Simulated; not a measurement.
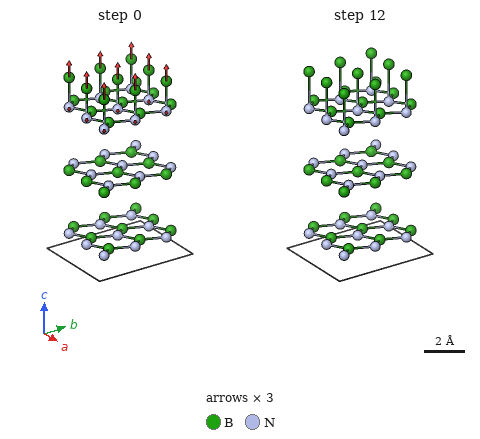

The structure of a slab of composition B₄N₃ (cut from the P6_3/mmc phase) before (left) and after (right) a constrained relaxation, at one scale. The red arrows give the displacements, magnified 3 times.

Style: ball-and-stick. Shown: the 3 × 3 repeat of the cell, outlined in the plane, without the vacuum, slightly off an axis.

Case: B put at a top N site. The slab is the (0 0 1) face of BN with B on it. 2 atoms are held fixed.

Computed with DFT PBE+D3(BJ), scalar-relativistic, plane waves, PAW. Set-up: plane-wave cutoff 420 eV; k-point mesh 12 × 12 × 1; occupations gaussian; smearing width 0.05 eV; collinear spin; dipole correction; atoms relaxed in a fixed cell; force threshold 0.03 eV/Å; at most 70 steps.

Question: Describe what moved and what it gained.

Answer: Over 9 accepted moves (12 points after the start) the energy falls by 0.300 eV per cell of the calculation. The largest force component goes from 2.6 to 0.0032 eV/Å. The line search rejected the trial steps at points 8, 10, 11 of the run, counted from 0. The atom that moves furthest is a B atom (0.31 Å along the normal (+c)). Largest moves by element: B 0.31 Å, N 0.08 Å. The lattice vectors keep their values. Some distances before and after: B–N 1.560 → 1.948 Å. Bond angles that change, for instance: B–N–B 90.0° → 86.6°. The program noted that the starting moments weren't kept.

Limits of the set-up: the periodic images lie only 2.5 Å apart, so the values are limited by the cell's size.

Timing: the PBE+D3(BJ) relaxation behind this (7 atoms in its input) took 1.9 min of wall time on one thread of AMD EPYC 9R45 (Zen 5), with a peak memory of 0.44 GiB. The command was `dft run input.yaml --threads 1 --pin off --max-ram 2560MiB --backend cpu --events-out ev --progress --plain --runs-dir out`. The host was shared, and the program was a development build.
